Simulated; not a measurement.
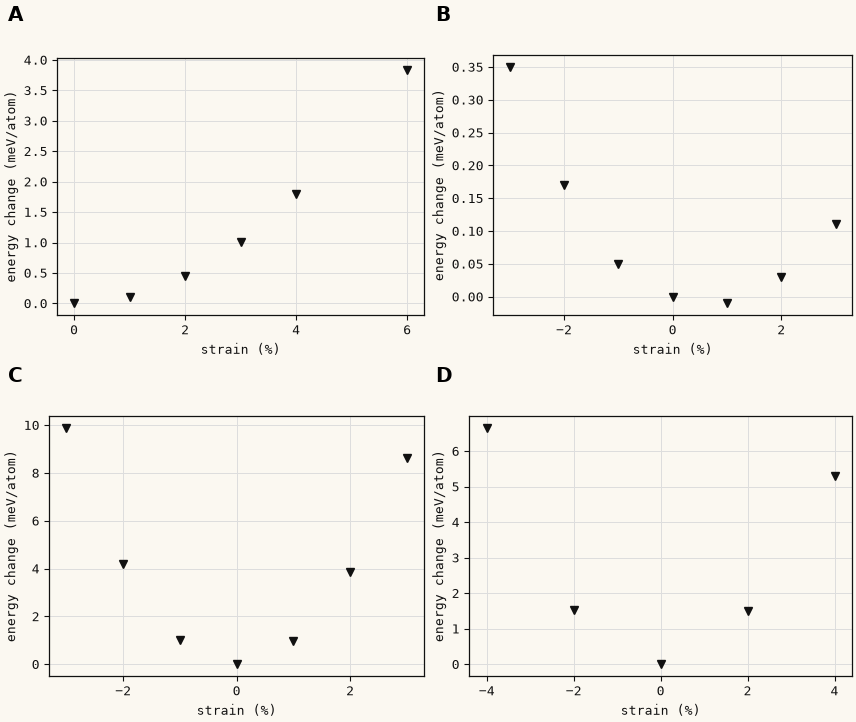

Each panel shows the energy change against strain for one of these solids: GeSb₄Te₄, P-3m1 (No. 164), 29.8 Å³/atom, strain kind uniaxial c; HBr, Cmc2_1 (No. 36), 22.7 Å³/atom, strain kind uniaxial a; Sr, P6_3/mmc (No. 194), 52.4 Å³/atom, strain kind shear ca; ZrGa₃, I4/mmm (No. 139), 16.8 Å³/atom, strain kind clamped c.

Calculation: energy, stress and cell of a relaxed crystal along a series of strains, atoms and what the cell freedom names relaxed within the symmetry; stress is positive in compression; plane waves with PAW datasets, Γ-centred k mesh; energies extrapolated to zero smearing. Level: PBEsol, no spin polarisation.

### Which panel belongs to which solid?

A is Sr (energy change from 0.00 meV/atom to 3.84 meV/atom); B is HBr (energy change from −0.01 meV/atom to 0.35 meV/atom); C is ZrGa₃ (energy change from 0.00 meV/atom to 9.88 meV/atom); D is GeSb₄Te₄ (energy change from 0.00 meV/atom to 6.65 meV/atom).

Timing: 22 of the runs behind this (inputs of 2 to 9 atoms) needed 7.7 s to 8.9 min of wall time each (median 45 s), on 1 to 2 threads of various Arm Neoverse processors. The hosts were shared, and the program was a development build.
